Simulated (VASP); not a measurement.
```cif
data_structure
_symmetry_space_group_name_H-M 'P 1'
_symmetry_Int_Tables_number 1
_cell_length_a 3.3015
_cell_length_b 3.3015
_cell_length_c 4.1399
_cell_angle_alpha 90.000
_cell_angle_beta 90.000
_cell_angle_gamma 120.000
_cell_volume 39.08
loop_
_atom_site_label
_atom_site_type_symbol
_atom_site_fract_x
_atom_site_fract_y
_atom_site_fract_z
_atom_site_occupancy
Al1 Al 0.33333 0.66667 0.75000 1
Al2 Al 0.66667 0.33333 0.25000 1
N1 N 0.33333 0.66667 0.25000 1
N2 N 0.66667 0.33333 0.75000 1
```

Space group P6₃/mmc; a cell that goes back to a database of computed crystals (as listed there, or changed since), not necessarily the ambient phase.

These are results of Kohn-Sham DFT of a periodic cell, PBEsol, VASP PAW PBE potentials, recommended (VASP), not measurements.

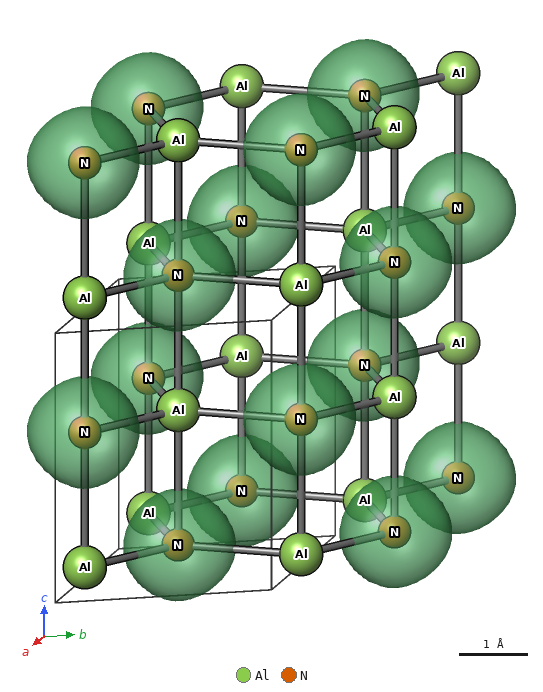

AlN. Isosurface of the valence charge density (pseudo) at 0.8 e/Å³ (green), seen slightly off an axis. Sticks mark near contacts.

The density is the valence pseudo-density of a PAW calculation; it isn't the true density close to the nuclei.

> What does this surface tell about the bonding?

At this value the density breaks into separate islands; it holds about 50 % of the electrons treated as valence. It bridges none of the near contacts. It is pinched off along the sampled Al–N (1.91 Å) and Al–N (2.07 Å) contacts. On the grid the lowest density along these lines, outside the cores, is 0.54 e/Å³ (Al–N, 1.91 Å) and 0.37 e/Å³ (Al–N, 2.07 Å).

The PBEsol single point behind this (4 atoms in its input) took 38 s (wall time) on one MPI rank of AMD EPYC 7R43 (Zen 3). Launch command: `mpirun -np 1 vasp_std > vasp.out`. The host was shared with other jobs.
